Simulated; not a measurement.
# C: geometry relaxation (part 3 of 3)

C (defect cell, 53 atoms in the cell); DFT PBE, scalar-relativistic, plane waves, PAW, spin-polarised; cutoff 420 eV, 2×2×2 k-mesh, Gaussian smearing of 0.05 eV, collinear spins. The structure derives from an entry of the Crystallography Open Database.

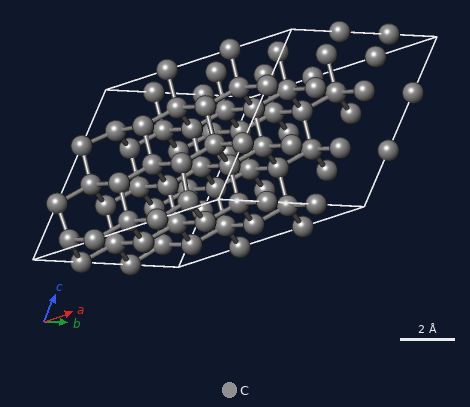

*The geometry at step 3 of the log (ball-and-stick view of the cell of the calculation, seen at an oblique angle).*

**Trajectory as extended XYZ (Å, eV, eV/Å), 4 frames, from step=1 to step=4**
```
53
Lattice="0.0000 5.3501 5.3501 5.3501 0.0000 5.3501 5.3501 5.3501 0.0000" Properties=species:S:1:pos:R:3:forces:R:3 step=1 energy=-13284.42485
C     1.7645    1.8006   -0.0178   -0.5972  -1.8035   0.0301
C     3.5036    3.5403   -0.0303    3.4590   0.9048   1.7909
C     1.7487    0.0268    1.7878    0.6220  -1.9225   0.1182
C     3.5667    1.7834    1.7834   -0.0393  -0.0703  -0.2095
C     5.3772    3.5700    1.7726   -0.4491   1.0271  -0.0508
C     3.5668   -0.0197    3.5642    0.5957   0.0137   1.2563
C     5.3315    1.8288    3.5240    1.0421  -2.6322   2.2407
C     7.1335    3.5667    3.5667   -0.2993   0.0502   0.0412
C     0.0001    1.7274    1.7488   -0.5488   1.1886   0.5488
C     1.7834    3.5667    1.7834   -0.3046   0.0362   0.2409
C     3.5458    5.3701    1.7587    1.7253  -0.5454   0.6523
C     1.7834    1.7834    3.5667   -0.2648   0.2170  -0.1860
C     3.5667    3.5667    3.5667    0.0431   0.3143  -0.2089
C     5.3501    5.3501    3.5667   -0.3102  -0.1577   0.7396
C     3.5055    1.8008    5.3118    3.5346  -1.3895   2.1691
C     5.3501    3.5667    5.3501    0.4728   0.3533  -0.6160
C     7.1335    5.3501    5.3501   -0.8001  -0.2951   0.5605
C    -0.0489    3.6130    3.6202    1.5770  -0.8024  -0.5680
C     1.7612    5.3549    3.6191   -1.2022  -0.0851  -0.6969
C     3.5667    7.1335    3.5667    0.1016  -0.2567   0.3485
C     1.7878    3.5333    5.3587   -0.8075   1.8552   1.0944
C     3.5667    5.3501    5.3501   -1.0266  -0.0605   0.5275
C     5.3501    7.1335    5.3501    0.8010  -0.1547   0.8243
C     3.5667    3.5667    7.1335    0.1419  -0.1213   0.4602
C     5.3501    5.3501    7.1335   -0.0667  -0.1582   0.0080
C     7.1335    7.1335    7.1335    0.1167  -0.6428   0.8065
C     0.9300    0.8768    0.9146   -0.0331   2.7319   0.2014
C     2.6751    2.6751    0.8917   -0.4926  -0.2618   0.4864
C     4.4590    4.4542    0.9129   -2.0797  -1.7223   0.3671
C     2.6751    0.8917    2.6751    0.1293   0.6627   0.5214
C     4.4584    2.6751    2.6751   -0.9383   0.5851  -0.6985
C     6.2401    4.4711    2.7180   -0.1078  -0.1461  -1.5381
C     4.4883    0.9016    4.4853   -3.0736   1.4093  -2.4025
C     6.2431    2.6703    4.4058   -0.6624   0.5835   1.6941
C     7.9768    4.4148    4.5083    1.4777   1.5883  -2.4387
C     0.8917    2.6751    2.6751    0.2359  -0.0587   0.3001
C     2.6751    4.4584    2.6751   -0.4367  -0.3332   0.2907
C     4.4545    6.2281    2.7109   -0.3357   0.4532  -1.9386
C     2.6751    2.6751    4.4584   -0.4768   0.2616  -1.1528
C     4.4584    4.4584    4.4584   -0.2530   0.0717   0.3634
C     6.2418    6.2418    4.4584    0.0279  -0.0175   0.0453
C     4.4914    2.7240    6.2455   -1.8631  -2.4867  -0.5909
C     6.2418    4.4584    6.2418   -0.0520   0.1979  -0.0316
C     7.9967    6.2354    6.2534    0.7284   0.7437  -1.0183
C     0.8855    4.4404    4.5185    1.2731  -0.9739  -2.2999
C     2.6258    6.2442    4.4485    2.1664   0.2266   0.9659
C     4.4970    8.0145    4.4845   -2.7397   0.5175  -0.8780
C     2.6414    4.4443    6.3126    1.2622   0.5003  -2.6940
C     4.4584    6.2418    6.2418   -0.0950  -0.0548  -0.1921
C     6.2878    8.0118    6.2685   -1.8041   0.0417  -1.0517
C     4.4495    4.4419    7.9983   -0.1641   1.0012   1.7855
C     6.2252    6.2494    8.0319    0.1186  -0.2685  -0.0994
C     8.0252    8.0252    8.0252    0.6718  -0.1151   0.0820
53
Lattice="0.0000 5.3501 5.3501 5.3501 0.0000 5.3501 5.3501 5.3501 0.0000" Properties=species:S:1:pos:R:3:forces:R:3 step=2 energy=-13286.29263
C     1.7786    1.7793   -0.0143   -0.7759  -0.5897   0.5377
C     3.5365    3.5596   -0.0145    1.9555   0.6617   0.8834
C     1.7688    0.0033    1.7725   -0.2793  -0.3182   0.1986
C     3.5643    1.7833    1.7854    0.0221  -0.0215   0.0520
C     5.3538    3.5689    1.7814   -0.1759   0.6040  -0.2344
C     3.5601   -0.0109    3.5602    0.5666   0.1850   1.3486
C     5.3501    1.8004    3.5605   -0.2137  -1.5140   1.1870
C     7.1232    3.5679    3.5755    0.0812  -0.0570  -0.0924
C    -0.0069    1.7716    1.7712    0.1737  -0.1159  -0.0505
C     1.7811    3.5680    1.7845    0.0081  -0.0416   0.1030
C     3.5604    5.3613    1.7730    1.0065  -0.4407  -0.0998
C     1.7836    1.7804    3.5770   -0.0468   0.0001  -0.1564
C     3.5641    3.5647    3.5743   -0.0108   0.0206   0.0212
C     5.3431    5.3477    3.5629    0.0893   0.0410   0.3837
C     3.5363    1.7918    5.3438    1.8068  -0.9596   0.7765
C     5.3350    3.5689    5.3649    0.5878   0.0645  -0.5506
C     7.1311    5.3430    5.3545   -0.3384   0.0799   0.1900
C    -0.0281    3.5753    3.5909    1.1045   0.3391   0.0301
C     1.7771    5.3689    3.5887   -1.0190  -0.9387  -0.0967
C     3.5658    7.1256    3.5545   -0.0655   0.2171   0.5273
C     1.7756    3.5531    5.3643   -0.3590   1.1189  -0.0547
C     3.5737    5.3562    5.3507   -0.7626  -0.3065   0.1921
C     5.3358    7.1344    5.3435    0.6495  -0.0904   0.6253
C     3.5678    3.5767    7.1444   -0.1560  -0.3089  -0.0095
C     5.3431    5.3482    7.1408    0.1096   0.0736   0.0316
C     7.1263    7.1344    7.1282    0.0641  -0.2797   0.4832
C     0.9464    0.9417    0.9569    0.3022   0.8014  -0.2717
C     2.6763    2.6785    0.8930   -0.2418  -0.2301   0.2724
C     4.4157    4.4147    0.9460   -1.0395  -0.7761   0.0057
C     2.6707    0.8962    2.6778    0.0835   0.0624   0.0456
C     4.4559    2.6625    2.6922   -0.4268   0.6268  -0.6017
C     6.2353    4.4658    2.6932    0.0282  -0.2255  -0.6844
C     4.4079    0.9327    4.4279   -0.7421   0.7596  -0.9985
C     6.2373    2.6745    4.4524   -0.2632   0.1539   0.4538
C     8.0069    4.4377    4.4812    0.2542   0.8088  -1.0544
C     0.9143    2.6703    2.6796   -0.7617   0.1667   0.1342
C     2.6760    4.4493    2.6759   -0.1533   0.1761   0.1731
C     4.4582    6.2385    2.6843   -0.1887   0.0696  -0.6635
C     2.6754    2.6708    4.4731   -0.4133   0.2023  -0.7699
C     4.4533    4.4598    4.4645    0.0463   0.0383  -0.0285
C     6.2360    6.2367    4.4618   -0.0187   0.0452  -0.0409
C     4.4609    2.7029    6.2504   -0.5614  -1.1918  -0.2065
C     6.2343    4.4597    6.2483   -0.0090  -0.0122   0.0251
C     8.0121    6.2351    6.2502    0.1084   0.3786  -0.4661
C     0.9354    4.4014    4.4227    0.5516  -0.3527  -0.5373
C     2.6618    6.2392    4.4529    0.7134   0.1817   0.3811
C     4.4617    8.0176    4.4642   -0.8432   0.1288  -0.2540
C     2.6735    4.4523    6.2647   -0.0070   0.4222  -0.8961
C     4.4562    6.2427    6.2445   -0.0674  -0.0231  -0.0831
C     6.2495    8.0181    6.2540   -0.7128   0.0981  -0.5259
C     4.4511    4.4528    8.0295    0.0430   0.3582   0.2280
C     6.2279    6.2463    8.0260    0.3135  -0.0362   0.1634
C     8.0231    8.0264    8.0268   -0.0167  -0.0538  -0.0263
53
Lattice="0.0000 5.3501 5.3501 5.3501 0.0000 5.3501 5.3501 5.3501 0.0000" Properties=species:S:1:pos:R:3:forces:R:3 step=3 energy=-13286.77416
C     1.7643    1.7687    0.0050    0.0150   0.0137  -0.0149
C     3.5775    3.5823    0.0039   -0.0215  -0.0368  -0.0122
C     1.7627   -0.0007    1.7735    0.0471   0.0079  -0.0030
C     3.5620    1.7827    1.7873    0.0239  -0.0069   0.0147
C     5.3437    3.5812    1.7736    0.0554  -0.0303  -0.0224
C     3.5756    0.0005    3.5853    0.0238  -0.0422   0.0109
C     5.3448    1.7679    3.5860    0.0151   0.0045   0.0129
C     7.1285    3.5663    3.5723   -0.0177   0.0083  -0.0423
C    -0.0056    1.7685    1.7726    0.0056   0.0100   0.0221
C     1.7774    3.5670    1.7868    0.0326   0.0016   0.0232
C     3.5764    5.3496    1.7734   -0.0234   0.0115  -0.0230
C     1.7778    1.7817    3.5717   -0.0006   0.0152  -0.0117
C     3.5623    3.5662    3.5716    0.0015  -0.0018   0.0057
C     5.3448    5.3491    3.5696   -0.0086   0.0181  -0.0097
C     3.5758    1.7681    5.3528   -0.0081   0.0147   0.0701
C     5.3452    3.5642    5.3546   -0.0107   0.0114  -0.0029
C     7.1306    5.3498    5.3548   -0.0246  -0.0100  -0.0208
C    -0.0045    3.5797    3.5846   -0.0234   0.0065   0.0100
C     1.7636    5.3485    3.5862    0.0128   0.0154  -0.0128
C     3.5615    7.1325    3.5718   -0.0036   0.0010  -0.0274
C     1.7641    3.5794    5.3529    0.0081  -0.0043   0.0657
C     3.5593    5.3489    5.3546    0.0176   0.0185  -0.0025
C     5.3454    7.1346    5.3549   -0.0354  -0.0055  -0.0389
C     3.5617    3.5663    7.1378   -0.0019   0.0140  -0.0119
C     5.3452    5.3496    7.1399   -0.0175   0.0125   0.0020
C     7.1282    7.1325    7.1380   -0.0163   0.0090  -0.0098
C     0.9594    0.9648    0.9687   -0.0511  -0.0678  -0.0420
C     2.6715    2.6764    0.9021   -0.0290  -0.0325  -0.0358
C     4.3833    4.3885    0.9655    0.0235   0.0129   0.0064
C     2.6704    0.8960    2.6802   -0.0176   0.0173  -0.0292
C     4.4493    2.6742    2.6801   -0.0431  -0.0011  -0.0130
C     6.2325    4.4615    2.6767    0.0278  -0.0266   0.0062
C     4.3826    0.9606    4.3936    0.0361   0.0122  -0.0108
C     6.2334    2.6715    4.4666    0.0184  -0.0029  -0.0048
C     8.0234    4.4618    4.4662   -0.0129  -0.0171  -0.0087
C     0.8921    2.6740    2.6788   -0.0043   0.0062   0.0041
C     2.6706    4.4527    2.6794   -0.0158  -0.0067  -0.0035
C     4.4565    6.2375    2.6767   -0.0058   0.0227  -0.0084
C     2.6702    2.6738    4.4584   -0.0023  -0.0021  -0.0510
C     4.4540    4.4585    4.4640   -0.0108  -0.0228  -0.0240
C     6.2353    6.2401    4.4631    0.0346   0.0099   0.0192
C     4.4566    2.6721    6.2419   -0.0147  -0.0285   0.0326
C     6.2355    4.4591    6.2456    0.0308  -0.0209   0.0025
C     8.0222    6.2378    6.2421    0.0352   0.0176   0.0433
C     0.9586    4.3837    4.3907   -0.0314   0.0690   0.0269
C     2.6671    6.2370    4.4665   -0.0129   0.0247   0.0015
C     4.4569    8.0271    4.4655   -0.0040   0.0135   0.0149
C     2.6672    4.4613    6.2424   -0.0388  -0.0271   0.0213
C     4.4538    6.2401    6.2448   -0.0031   0.0248   0.0417
C     6.2327    8.0268    6.2422    0.0270   0.0270   0.0431
C     4.4569    4.4622    8.0326   -0.0159  -0.0475  -0.0081
C     6.2332    6.2376    8.0336    0.0131   0.0022  -0.0278
C     8.0195    8.0248    8.0291    0.0217  -0.0121   0.0320
53
Lattice="0.0000 5.3501 5.3501 5.3501 0.0000 5.3501 5.3501 5.3501 0.0000" Properties=species:S:1:pos:R:3:forces:R:3 step=4 energy=-13286.77549
C     1.7636    1.7680    0.0039    0.0068   0.0087   0.0096
C     3.5760    3.5803    0.0040    0.0038   0.0046   0.0081
C     1.7639   -0.0007    1.7732   -0.0001   0.0028   0.0036
C     3.5620    1.7824    1.7874    0.0030   0.0000   0.0018
C     5.3453    3.5806    1.7730   -0.0023   0.0000   0.0028
C     3.5763   -0.0007    3.5859   -0.0022   0.0012   0.0016
C     5.3450    1.7683    3.5857    0.0005  -0.0004   0.0032
C     7.1283    3.5662    3.5711    0.0006  -0.0004   0.0007
C    -0.0052    1.7685    1.7732    0.0043  -0.0024   0.0025
C     1.7778    3.5665    1.7873    0.0050  -0.0004   0.0024
C     3.5763    5.3496    1.7729    0.0019  -0.0032   0.0026
C     1.7780    1.7824    3.5716    0.0012  -0.0002  -0.0010
C     3.5620    3.5664    3.5714    0.0029   0.0021   0.0016
C     5.3451    5.3494    3.5690    0.0011  -0.0002   0.0012
C     3.5760    1.7686    5.3546    0.0049  -0.0030   0.0058
C     5.3451    3.5642    5.3544   -0.0004  -0.0003  -0.0002
C     7.1304    5.3495    5.3545    0.0011  -0.0004   0.0007
C    -0.0052    3.5807    3.5860    0.0037  -0.0051  -0.0035
C     1.7638    5.3495    3.5858    0.0020  -0.0052  -0.0014
C     3.5618    7.1327    3.5711    0.0000   0.0001   0.0022
C     1.7641    3.5804    5.3547    0.0004   0.0012   0.0020
C     3.5597    5.3495    5.3544    0.0006  -0.0015   0.0009
C     5.3451    7.1348    5.3545   -0.0011  -0.0001   0.0017
C     3.5619    3.5664    7.1379   -0.0022  -0.0027   0.0006
C     5.3450    5.3495    7.1401    0.0016   0.0009  -0.0014
C     7.1283    7.1327    7.1379    0.0030   0.0015   0.0013
C     0.9567    0.9614    0.9660   -0.0006  -0.0052  -0.0057
C     2.6699    2.6744    0.9014   -0.0007  -0.0023  -0.0062
C     4.3837    4.3879    0.9652   -0.0030  -0.0032   0.0044
C     2.6702    0.8963    2.6796   -0.0020  -0.0004  -0.0020
C     4.4484    2.6744    2.6794   -0.0068   0.0000  -0.0015
C     6.2336    4.4610    2.6765   -0.0020   0.0016  -0.0038
C     4.3836    0.9609    4.3938   -0.0003   0.0027  -0.0112
C     6.2335    2.6715    4.4659    0.0005   0.0015   0.0020
C     8.0230    4.4608    4.4660   -0.0016   0.0034  -0.0014
C     0.8920    2.6745    2.6796   -0.0081   0.0002  -0.0017
C     2.6701    4.4526    2.6793   -0.0032   0.0009   0.0017
C     4.4566    6.2379    2.6764   -0.0009   0.0007  -0.0031
C     2.6701    2.6744    4.4578   -0.0014   0.0009  -0.0070
C     4.4539    4.4583    4.4633    0.0022   0.0032   0.0016
C     6.2362    6.2405    4.4634   -0.0005   0.0005  -0.0008
C     4.4565    2.6718    6.2431    0.0004  -0.0013  -0.0002
C     6.2361    4.4584    6.2457   -0.0013   0.0007  -0.0010
C     8.0230    6.2381    6.2430   -0.0028  -0.0037  -0.0021
C     0.9567    4.3876    4.3934   -0.0003   0.0046  -0.0029
C     2.6671    6.2379    4.4659   -0.0016   0.0016   0.0006
C     4.4566    8.0272    4.4660   -0.0004   0.0011  -0.0021
C     2.6672    4.4611    6.2431   -0.0014  -0.0003  -0.0013
C     4.4539    6.2406    6.2457    0.0010  -0.0028  -0.0016
C     6.2338    8.0273    6.2430   -0.0041   0.0000  -0.0018
C     4.4566    4.4611    8.0328    0.0003  -0.0001  -0.0029
C     6.2335    6.2380    8.0326   -0.0012  -0.0024  -0.0004
C     8.0202    8.0245    8.0295   -0.0004   0.0004   0.0009
```

This output came from the following input.

**The input**
```yaml
crystal:
  lattice:
    - [0.0, 5.35011, 5.35011]
    - [5.35011, 0.0, 5.35011]
    - [5.35011, 5.35011, 0.0]
  atoms:
    - { symbol: C, position: [0.0017138131, -0.0050454439, 0.3348461746] }
    - { symbol: C, position: [0.0006015683, -0.0062671996, 0.6611231256] }
    - { symbol: C, position: [0.0061648406, 0.3280039191, -0.0011550899] }
    - { symbol: C, position: [0.0, 0.333333, 0.333333] }
    - { symbol: C, position: [-0.0032389017, 0.3345642903, 0.6705071532] }
    - { symbol: C, position: [-0.0020715249, 0.6682716488, -0.0016013495] }
    - { symbol: C, position: [0.001994093, 0.6566876739, 0.3398303392] }
    - { symbol: C, position: [0.0, 0.666667, 0.666667] }
    - { symbol: C, position: [0.3248701615, 0.0020062761, -0.0019906808] }
    - { symbol: C, position: [0.333333, 0.0, 0.333333] }
    - { symbol: C, position: [0.3348477323, -0.0061241693, 0.6688837292] }
    - { symbol: C, position: [0.333333, 0.333333, 0.0] }
    - { symbol: C, position: [0.333333, 0.333333, 0.333333] }
    - { symbol: C, position: [0.333333, 0.333333, 0.666667] }
    - { symbol: C, position: [0.3371011034, 0.6557372649, -0.000518788] }
    - { symbol: C, position: [0.333333, 0.666667, 0.333333] }
    - { symbol: C, position: [0.333333, 0.666667, 0.666667] }
    - { symbol: C, position: [0.6805558436, -0.0038912918, -0.0052460797] }
    - { symbol: C, position: [0.6740793542, 0.0023720838, 0.3268208117] }
    - { symbol: C, position: [0.666667, 0.0, 0.666667] }
    - { symbol: C, position: [0.6639292906, 0.3376686111, -0.0035103571] }
    - { symbol: C, position: [0.666667, 0.333333, 0.333333] }
    - { symbol: C, position: [0.666667, 0.333333, 0.666667] }
    - { symbol: C, position: [0.666667, 0.666667, 0.0] }
    - { symbol: C, position: [0.666667, 0.666667, 0.333333] }
    - { symbol: C, position: [0.666667, 0.666667, 0.666667] }
    - { symbol: C, position: [0.0805003297, 0.0904565773, 0.0833794759], spin: 0.5 }
    - { symbol: C, position: [0.083333, 0.083333, 0.416667] }
    - { symbol: C, position: [0.0848699437, 0.0857667484, 0.7476703881], spin: 0.5 }
    - { symbol: C, position: [0.083333, 0.416667, 0.083333] }
    - { symbol: C, position: [0.083333, 0.416667, 0.416667] }
    - { symbol: C, position: [0.0886895014, 0.4193369838, 0.7470043076] }
    - { symbol: C, position: [0.0839788088, 0.7543841725, 0.0845344665], spin: 0.5 }
    - { symbol: C, position: [0.0778430312, 0.7456468245, 0.4212725697] }
    - { symbol: C, position: [0.0884314371, 0.7542169691, 0.7367445766] }
    - { symbol: C, position: [0.416667, 0.083333, 0.083333] }
    - { symbol: C, position: [0.416667, 0.083333, 0.416667] }
    - { symbol: C, position: [0.419093482, 0.0876006326, 0.745005265] }
    - { symbol: C, position: [0.416667, 0.416667, 0.083333] }
    - { symbol: C, position: [0.416667, 0.416667, 0.416667] }
    - { symbol: C, position: [0.416667, 0.416667, 0.75] }
    - { symbol: C, position: [0.4185051629, 0.7488501435, 0.0906480375] }
    - { symbol: C, position: [0.416667, 0.75, 0.416667] }
    - { symbol: C, position: [0.4198170078, 0.7490190109, 0.7456598278] }
    - { symbol: C, position: [0.7545091672, 0.0900515412, 0.0754584467], spin: 0.5 }
    - { symbol: C, position: [0.7538956618, 0.0775807005, 0.4132193027] }
    - { symbol: C, position: [0.7478343313, 0.0903767406, 0.7501670561] }
    - { symbol: C, position: [0.7584391087, 0.4214594446, 0.0722476708] }
    - { symbol: C, position: [0.75, 0.416667, 0.416667] }
    - { symbol: C, position: [0.746954232, 0.4247094221, 0.7505552243] }
    - { symbol: C, position: [0.7467842453, 0.7481974115, 0.0834641648] }
    - { symbol: C, position: [0.7528872037, 0.7483746127, 0.4151945086] }
    - { symbol: C, position: [0.75, 0.75, 0.75] }
magnetization:
  spin_polarized: true
basis:
  ecutwfc: 420
  fft_grid_basis: typed
kpoints:
  mp_grid: { grid: [2, 2, 2] }
hamiltonian:
  xc: pbe
  pseudopotentials: { kind: paw }
scf:
  occupations: { method: gaussian, width: 0.05 }
output:
  forces: true
  stress: false
  eigenvalues: false
  bader: false
  write_density: false
  volumetric_format: npy
  populations: true
relax:
  adjacent_minimum: "off"
  max_steps: 30
  f_tol: 0.05
```

Command:
```bash
dft run input.yaml --threads 4 --pin off --max-ram 10240MiB --backend cpu --events-out ev --progress --plain --runs-dir out
```

**Results in brief**

```tsv
quantity	value
outcome	converged
electrons treated	212
free energy	−13286.7755 eV
Fermi energy	14.621 eV
net moment of the cell	0.25 μB
integrated absolute moment	0.27 μB
final volume	306.28 Å³
largest force (length of the vector) at the end	0.015 eV/Å
hardware	4 threads of Arm Neoverse V2, 24 GiB of memory available, shared host
wall time	64 s (CPU time 4.2 min)
peak memory	1.7 GiB
```

The k-point mesh may be coarse for a cell of this size, so the results may not be converged.
